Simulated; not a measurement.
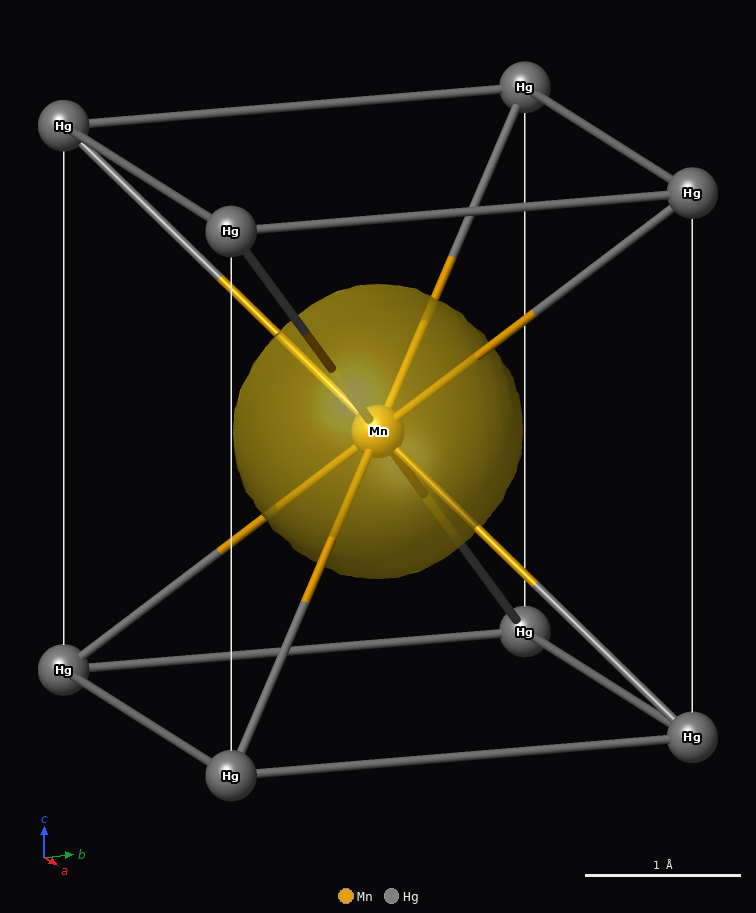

Figure. MnHg. Isosurfaces of the spin density at +0.2 (yellow) and −0.2 e/Å³ (cyan), seen slightly off an axis. Sticks mark near contacts.

Space group P4/mmm; changed on purpose from its base cell (biaxial strain in the a-b plane, c and atoms relaxed: -4.5 %); spin-polarised.

Theory: DFT PBE, scalar-relativistic, plane waves, PAW.

### Where is the spin, and how is it ordered?

The largest spin moments sit on Mn: +3.9 μB in one cell of 2 atoms: parallel main moments, as the calculation's own cell holds one site of this kind. The cell of the calculation (2 atoms) carries 3.9 μB of net spin moment. Only one sign reaches the isovalue.

The PBE cell relaxation behind this (2 atoms in its input) took 4.7 min of wall time on one thread of Arm Neoverse V2, with a peak memory of 0.94 GiB. The host was shared, so the time is rough. The program was a development build.
